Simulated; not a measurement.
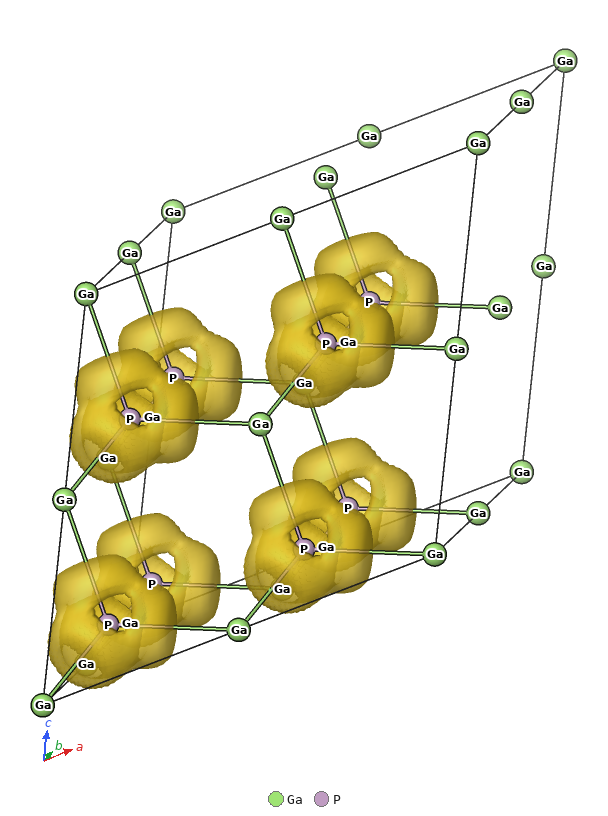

Figure 1: GaP. Isosurface of the ELF at 0.75 (yellow), seen slightly off an axis. Only the valence region is drawn (cores and ρ < 0.01 e/Å³ removed). Sticks mark near contacts.

Space group F-43m; a cell that goes back to a database of computed crystals (as listed there, or changed since), not necessarily the ambient phase.

The calculation used DFT PBE, scalar-relativistic, plane waves, PAW.

In a PAW calculation such maps are meaningful between the atoms, not at the nuclei.

The calculation's input:

```
crystal:
  lattice:
    - [0.0, 5.5051169668, -5.5051169668]
    - [5.5051169668, 5.5051169668, 0.0]
    - [5.5051169668, 0.0, -5.5051169668]
  atoms:
    - { symbol: Ga, position: [0.0, 0.0, 0.5] }
    - { symbol: Ga, position: [0.0, 0.5, 0.5] }
    - { symbol: Ga, position: [0.5, 0.0, 0.5] }
    - { symbol: Ga, position: [0.5, 0.5, 0.5] }
    - { symbol: Ga, position: [0.0, 0.0, 1.0] }
    - { symbol: Ga, position: [0.0, 0.5, 1.0] }
    - { symbol: Ga, position: [0.5, 0.0, 1.0] }
    - { symbol: Ga, position: [0.5, 0.5, 1.0] }
    - { symbol: P, position: [0.125, 0.125, 0.125] }
    - { symbol: P, position: [0.125, 0.625, 0.125] }
    - { symbol: P, position: [0.625, 0.125, 0.125] }
    - { symbol: P, position: [0.625, 0.625, 0.125] }
    - { symbol: P, position: [0.125, 0.125, 0.625] }
    - { symbol: P, position: [0.125, 0.625, 0.625] }
    - { symbol: P, position: [0.625, 0.125, 0.625] }
    - { symbol: P, position: [0.625, 0.625, 0.625] }
basis:
  ecutwfc: 420
  xc_grid: 2
kpoints:
  mp_grid: { grid: [2, 2, 2], shift: [0.0, 0.0, 0.0] }
hamiltonian:
  xc: pbe
scf:
  occupations: { method: gaussian, width: 0.01 }
output:
  forces: true
  stress: true
  eigenvalues: true
  write_density: true
  write_potential: true
  elf: true
  volumetric_format: npy
```

Launched as:

```sh
dft run input.yaml --threads 4 --pin off --max-ram 8192MiB --backend cpu --events-out ev --progress --plain --runs-dir out
```

Question: Identify the bonds, lone pairs and shells in this picture.

Answer: The surface consists of eight regions on P in which the atom's valence shell and bonds are merged, counted in one cell of 16 atoms. Any copies at cell faces, edges or corners count once. Profiles from the grid: Ga–P (2.38 Å): the ELF peaks at about 0.90 in the valence shell of P, 0.9 Å from its nucleus, and is about 0.80 at the midpoint.

Question: Does the calculation make it a metal, or give it a gap?

Answer: It is gapped, with a Kohn–Sham gap of 1.6 eV on the k-point mesh (the band edges may lie off the mesh, which would make the gap smaller).

The PBE single point behind this (16 atoms in its input) needed 2.6 s of wall time on 4 threads of Intel Xeon at 2.7 GHz, with a peak memory of 0.79 GiB. The host was shared with other jobs. The program was a development build.
